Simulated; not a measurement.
Nudged elastic band, with input and output: Ti₈Si₁₆H (part 3 of 3)

The same run, continued: Ti₈Si₁₆H (defect cell, 25 atoms in the cell); DFT PBE, scalar-relativistic, plane waves, PAW, no spin polarisation; cutoff 420 eV, 4×4×4 k-mesh, Gaussian smearing of 0.1 eV. The structure derives from a Materials Project entry. It belongs to a series of runs on one base structure; here: climbing-image band for the jump of H by 2.14 A.

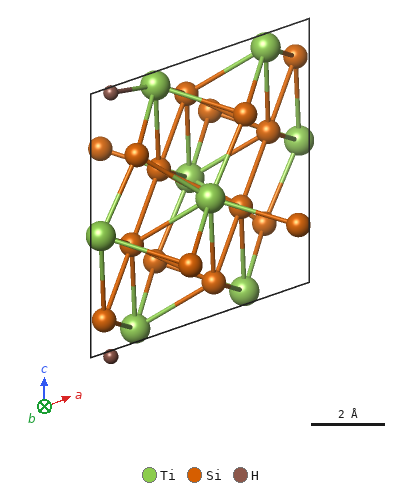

The input geometry (ball-and-stick view of the cell of the calculation, along the b axis). An atom can appear more than once, as a periodic image.

The last band as extended XYZ, continued
```
25
Lattice="0.0000 0.0000 -7.1584 -1.7738 -6.7803 -3.5792 -7.0952 0.0000 -3.5792" Properties=species:S:1:pos:R:3:forces:R:3 image=1 energy=-30198.38415
Ti   -1.7751   -5.3318   -4.4827    0.0028  -0.0238  -0.0352
Ti   -1.7747   -5.3799   -8.0460    0.0016   0.0205  -0.0169
Ti   -5.3115   -5.3817  -11.6362   -0.0120   0.0170  -0.0144
Ti   -5.3339   -5.3846   -8.0585    0.0058   0.0133  -0.0150
Ti   -3.5419   -1.4092   -2.6789   -0.0128   0.0129  -0.0286
Ti   -3.5553   -1.4060   -6.2631    0.0171   0.0042  -0.0290
Ti   -7.0920   -1.3982   -9.8456   -0.0020   0.0180  -0.0662
Ti   -7.0927   -1.4182   -6.2731   -0.0022   0.0659   0.0105
Si   -1.7749   -0.7980   -4.4731    0.0029   0.0136  -0.0200
Si   -1.8306   -0.8260   -8.0552   -0.0437   0.0047  -0.0300
Si   -5.2617   -0.8286   -4.4760    0.0417   0.0024  -0.0292
Si   -5.3188   -0.7992   -8.0520   -0.0012   0.0155  -0.0219
Si   -3.5447   -5.9779   -9.8446   -0.0076   0.0143  -0.0168
Si   -3.5659   -5.9565   -6.2773    0.0119   0.0218  -0.0199
Si   -7.0802   -5.9572   -9.8565   -0.0098   0.0213  -0.0192
Si   -7.0999   -5.9802   -6.2656    0.0052   0.0172  -0.0199
Si   -3.5504   -3.3965   -8.0466    0.0004   0.0088  -0.0205
Si   -3.5514   -3.3813   -4.4685   -0.0053   0.0019  -0.0178
Si   -7.0928   -3.3914   -8.0611    0.0070   0.0276  -0.0028
Si   -7.0932   -3.4020  -11.6224   -0.0015   0.0099  -0.0318
Si   -1.7765   -3.3796   -6.2654   -0.0008   0.0051  -0.0155
Si   -1.7731   -3.3930   -2.6693   -0.0012   0.0029  -0.0274
Si   -5.3216   -3.4041   -6.2642   -0.0007   0.0225  -0.0210
Si   -5.3181   -3.3961   -9.8393    0.0024   0.0117  -0.0167
H    -7.0950   -0.3824   -4.7619    0.0022  -0.3292   0.5253
25
Lattice="0.0000 0.0000 -7.1584 -1.7738 -6.7803 -3.5792 -7.0952 0.0000 -3.5792" Properties=species:S:1:pos:R:3:forces:R:3 image=2 energy=-30198.18270
Ti   -1.7754   -5.3167   -4.4784    0.0021  -0.0119  -0.0446
Ti   -1.7750   -5.3780   -8.0463    0.0052   0.0214   0.0053
Ti   -5.3069   -5.3828  -11.6375   -0.0115   0.0049  -0.0084
Ti   -5.3367   -5.3854   -8.0622    0.0011  -0.0035  -0.0137
Ti   -3.5343   -1.4029   -2.6748   -0.0025   0.0163  -0.0160
Ti   -3.5630   -1.3990   -6.2602    0.0087   0.0093  -0.0193
Ti   -7.0920   -1.4046   -9.8286   -0.0027  -0.0071  -0.0223
Ti   -7.0933   -1.4410   -6.2838   -0.0034   0.0509  -0.0142
Si   -1.7769   -0.7953   -4.4709   -0.0075   0.0170  -0.0072
Si   -1.8054   -0.8333   -8.0469   -0.0107  -0.0170  -0.0122
Si   -5.2865   -0.8348   -4.4684    0.0077  -0.0193  -0.0131
Si   -5.3170   -0.7968   -8.0493    0.0098   0.0185  -0.0099
Si   -3.5422   -5.9840   -9.8490    0.0031  -0.0037  -0.0214
Si   -3.5701   -5.9496   -6.2792    0.0061   0.0347  -0.0241
Si   -7.0766   -5.9489   -9.8592   -0.0041   0.0369  -0.0241
Si   -7.1016   -5.9866   -6.2692   -0.0059  -0.0032  -0.0259
Si   -3.5499   -3.3923   -8.0467    0.0013   0.0070  -0.0121
Si   -3.5523   -3.3748   -4.4688   -0.0129   0.0053  -0.0122
Si   -7.0931   -3.3965   -8.0723    0.0142   0.0173  -0.0102
Si   -7.0920   -3.4012  -11.6209    0.0016   0.0152  -0.0252
Si   -1.7782   -3.3731   -6.2681   -0.0078   0.0158  -0.0038
Si   -1.7727   -3.3897   -2.6631   -0.0018  -0.0052  -0.0079
Si   -5.3212   -3.4079   -6.2671    0.0001   0.0157  -0.0168
Si   -5.3172   -3.3951   -9.8422    0.0063   0.0072  -0.0086
H    -7.0950   -0.1918   -5.0643    0.0034  -0.2224   0.3678
25
Lattice="0.0000 0.0000 -7.1584 -1.7738 -6.7803 -3.5792 -7.0952 0.0000 -3.5792" Properties=species:S:1:pos:R:3:forces:R:3 image=3 energy=-30198.09931
Ti   -1.7751   -5.3172   -4.4626    0.0024  -0.0215  -0.0128
Ti   -1.7763   -5.3769   -8.0567    0.0053   0.0202   0.0084
Ti   -5.3038   -5.3837  -11.6369   -0.0093  -0.0103   0.0048
Ti   -5.3373   -5.3828   -8.0641   -0.0009  -0.0175  -0.0004
Ti   -3.5317   -1.3975   -2.6736    0.0009   0.0175   0.0004
Ti   -3.5652   -1.3967   -6.2592    0.0093   0.0103  -0.0048
Ti   -7.0927   -1.4035   -9.8394   -0.0053  -0.0202  -0.0084
Ti   -7.0939   -1.4631   -6.2750   -0.0024   0.0215   0.0128
Si   -1.7724   -0.7930   -4.4688    0.0010   0.0133   0.0105
Si   -1.7939   -0.8352   -8.0398    0.0021  -0.0322   0.0087
Si   -5.2975   -0.8352   -4.4618   -0.0048  -0.0322   0.0078
Si   -5.3222   -0.7952   -8.0471    0.0008   0.0142   0.0059
Si   -3.5468   -5.9852   -9.8490   -0.0008  -0.0142  -0.0059
Si   -3.5716   -5.9452   -6.2759    0.0048   0.0322  -0.0078
Si   -7.0752   -5.9451   -9.8563   -0.0021   0.0322  -0.0087
Si   -7.0966   -5.9874   -6.2689   -0.0010  -0.0133  -0.0105
Si   -3.5508   -3.3882   -8.0493   -0.0036  -0.0017  -0.0008
Si   -3.5501   -3.3711   -4.4695   -0.0092  -0.0024   0.0017
Si   -7.0948   -3.3952   -8.0781    0.0130   0.0146  -0.0093
Si   -7.0910   -3.4075  -11.6239    0.0070  -0.0028  -0.0118
Si   -1.7780   -3.3728   -6.2722   -0.0070   0.0028   0.0118
Si   -1.7742   -3.3851   -2.6596   -0.0130  -0.0146   0.0093
Si   -5.3189   -3.4093   -6.2681    0.0092   0.0024  -0.0017
Si   -5.3183   -3.3922   -9.8468    0.0036   0.0017   0.0008
H    -7.0952    0.0000   -5.3688    0.0000   0.0000   0.0000
25
Lattice="0.0000 0.0000 -7.1584 -1.7738 -6.7803 -3.5792 -7.0952 0.0000 -3.5792" Properties=species:S:1:pos:R:3:forces:R:3 image=4 energy=-30198.18270
Ti   -1.7757   -5.3394   -4.4539    0.0034  -0.0509   0.0142
Ti   -1.7770   -5.3758   -8.0675    0.0027   0.0071   0.0223
Ti   -5.3060   -5.3813  -11.6359   -0.0087  -0.0093   0.0193
Ti   -5.3348   -5.3775   -8.0628    0.0025  -0.0163   0.0160
Ti   -3.5323   -1.3950   -2.6755   -0.0011   0.0035   0.0137
Ti   -3.5621   -1.3976   -6.2586    0.0115  -0.0049   0.0084
Ti   -7.0940   -1.4023   -9.8498   -0.0052  -0.0214  -0.0053
Ti   -7.0936   -1.4636   -6.2593   -0.0021   0.0119   0.0446
Si   -1.7674   -0.7937   -4.4684    0.0059   0.0032   0.0259
Si   -1.7924   -0.8315   -8.0369    0.0041  -0.0369   0.0241
Si   -5.2989   -0.8308   -4.4585   -0.0061  -0.0347   0.0241
Si   -5.3268   -0.7964   -8.0471   -0.0031   0.0037   0.0214
Si   -3.5520   -5.9835   -9.8469   -0.0098  -0.0185   0.0099
Si   -3.5826   -5.9456   -6.2693   -0.0077   0.0193   0.0131
Si   -7.0636   -5.9471   -9.8492    0.0107   0.0170   0.0122
Si   -7.0921   -5.9851   -6.2668    0.0075  -0.0170   0.0072
Si   -3.5518   -3.3852   -8.0539   -0.0063  -0.0072   0.0086
Si   -3.5478   -3.3725   -4.4706   -0.0001  -0.0157   0.0168
Si   -7.0964   -3.3906   -8.0746    0.0018   0.0052   0.0079
Si   -7.0908   -3.4073  -11.6280    0.0078  -0.0158   0.0038
Si   -1.7770   -3.3791   -6.2752   -0.0016  -0.0152   0.0252
Si   -1.7759   -3.3838   -2.6654   -0.0142  -0.0173   0.0102
Si   -5.3167   -3.4055   -6.2689    0.0129  -0.0053   0.0122
Si   -5.3192   -3.3880   -9.8494   -0.0013  -0.0070   0.0121
H    -7.0954    0.1918   -5.6734   -0.0034   0.2224  -0.3678
25
Lattice="0.0000 0.0000 -7.1584 -1.7738 -6.7803 -3.5792 -7.0952 0.0000 -3.5792" Properties=species:S:1:pos:R:3:forces:R:3 image=5 energy=-30198.38415
Ti   -1.7763   -5.3621   -4.4646    0.0022  -0.0659  -0.0105
Ti   -1.7771   -5.3822   -8.0505    0.0020  -0.0180   0.0662
Ti   -5.3137   -5.3743  -11.6330   -0.0171  -0.0042   0.0290
Ti   -5.3272   -5.3711   -8.0588    0.0128  -0.0129   0.0286
Ti   -3.5351   -1.3958   -2.6791   -0.0058  -0.0133   0.0150
Ti   -3.5576   -1.3986   -6.2599    0.0120  -0.0170   0.0144
Ti   -7.0944   -1.4005   -9.8501   -0.0016  -0.0205   0.0169
Ti   -7.0939   -1.4486   -6.2550   -0.0028   0.0238   0.0352
Si   -1.7692   -0.8001   -4.4721   -0.0052  -0.0172   0.0199
Si   -1.7888   -0.8231   -8.0396    0.0098  -0.0213   0.0192
Si   -5.3032   -0.8238   -4.4604   -0.0119  -0.0218   0.0199
Si   -5.3243   -0.8024   -8.0515    0.0076  -0.0143   0.0168
Si   -3.5502   -5.9812   -9.8441    0.0012  -0.0155   0.0219
Si   -3.6073   -5.9518   -6.2616   -0.0417  -0.0024   0.0292
Si   -7.0384   -5.9544   -9.8409    0.0437  -0.0047   0.0300
Si   -7.0941   -5.9824   -6.2645   -0.0029  -0.0136   0.0200
Si   -3.5509   -3.3842   -8.0569   -0.0024  -0.0117   0.0167
Si   -3.5474   -3.3763   -4.4735    0.0007  -0.0225   0.0210
Si   -7.0960   -3.3874   -8.0684    0.0012  -0.0029   0.0274
Si   -7.0925   -3.4007  -11.6307    0.0008  -0.0051   0.0155
Si   -1.7758   -3.3783   -6.2738    0.0015  -0.0099   0.0318
Si   -1.7762   -3.3890   -2.6766   -0.0070  -0.0276   0.0028
Si   -5.3176   -3.3990   -6.2692    0.0053  -0.0019   0.0178
Si   -5.3186   -3.3838   -9.8495   -0.0004  -0.0088   0.0205
H    -7.0954    0.3824   -5.9757   -0.0022   0.3292  -0.5253
25
Lattice="0.0000 0.0000 -7.1584 -1.7738 -6.7803 -3.5792 -7.0952 0.0000 -3.5792" Properties=species:S:1:pos:R:3:forces:R:3 image=6 energy=-30198.53937
Ti   -1.7756   -5.3783   -4.4891   -0.0020   0.0004   0.0000
Ti   -1.7757   -5.3791   -8.0371   -0.0008   0.0078  -0.0021
Ti   -5.3213   -5.3688  -11.6307    0.0010  -0.0044  -0.0003
Ti   -5.3217   -5.3686   -8.0540    0.0052  -0.0053  -0.0010
Ti   -3.5391   -1.4001   -2.6839   -0.0027  -0.0089  -0.0001
Ti   -3.5536   -1.3989   -6.2630    0.0066  -0.0063  -0.0020
Ti   -7.0932   -1.3995   -9.8426   -0.0016   0.0059   0.0003
Ti   -7.0949   -1.4247   -6.2629   -0.0037   0.0084  -0.0010
Si   -1.7767   -0.8137   -4.4787   -0.0063   0.0011   0.0008
Si   -1.7771   -0.8135   -8.0476   -0.0030   0.0011  -0.0005
Si   -5.3155   -0.8158   -4.4675    0.0018  -0.0005  -0.0029
Si   -5.3158   -0.8160   -8.0588    0.0041   0.0006   0.0031
Si   -3.5446   -5.9822   -9.8424    0.0011  -0.0020   0.0007
Si   -3.6305   -5.9649   -6.2632    0.0033  -0.0004   0.0001
Si   -7.0156   -5.9681   -9.8424    0.0012   0.0008  -0.0005
Si   -7.0993   -5.9842   -6.2632   -0.0005   0.0003   0.0016
Si   -3.5487   -3.3852   -8.0531   -0.0021   0.0003   0.0024
Si   -3.5482   -3.3851   -4.4734   -0.0035   0.0001  -0.0012
Si   -7.0951   -3.3888   -8.0573    0.0034  -0.0022   0.0023
Si   -7.0947   -3.3897  -11.6276    0.0018   0.0020  -0.0012
Si   -1.7742   -3.3649   -6.2637    0.0034   0.0015   0.0038
Si   -1.7746   -3.3961   -2.6834    0.0025   0.0042  -0.0036
Si   -5.3214   -3.3918   -6.2632   -0.0046  -0.0012   0.0001
Si   -5.3176   -3.3832   -9.8425   -0.0025  -0.0048   0.0002
H    -7.0953    0.5905   -6.2631   -0.0019   0.0016   0.0009
```

Results in brief

```csv
quantity,value
outcome,converged
"highest image above the start",0.440 eV
"highest image above the end",0.440 eV
electrons treated,161
wall time,17 min (CPU time 46 min)
peak memory,5.1 GiB
```

Remarks

Whether the highest image is a saddle point, and of what order, was not checked.

Hardware: 4 threads of Arm Neoverse V1. The host was shared, and the program was a development build.
